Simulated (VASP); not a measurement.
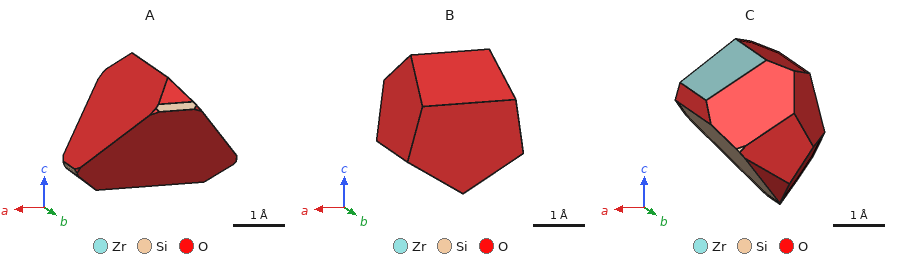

Computed Voronoi cells of the 3 sites of this structure, drawn to one scale and in one orientation; each face has the colour of the neighbour behind it.

ZrSiO4, space group I4_1/amd:1 (No. 141), a = 6.607 Å, b = 6.607 Å, c = 5.982 Å, α = 90.00°, β = 90.00°, γ = 90.00°

```tsv
site	Wyckoff	x	y	z
Zr	4a	0.0000	0.0000	0.0000
Si	4b	0.0000	0.0000	0.5000
O	16h	0.3161	0.5000	0.1797
```

Source: an entry of the Crystallography Open Database, as set up for an electronic-structure calculation.

Question: Which cell belongs to which site?

Answer: A is Si (4 faces above 1 % of the solid angle, 7.3 Å³, mostly facing O); B is Zr (8 faces above 1 % of the solid angle, 8.8 Å³, facing only O); C is O (15 faces above 1 % of the solid angle, 12.3 Å³, facing O 50 %, Zr 25 %, Si 25 %).

Cost: the PBE single point behind this (12 atoms in its input) took 5.1 min of wall time on one MPI rank of Intel Xeon Platinum 8375C (Ice Lake). Launch command: `mpirun -np 1 vasp_std > vasp.out`. The host was shared, so the time is rough.
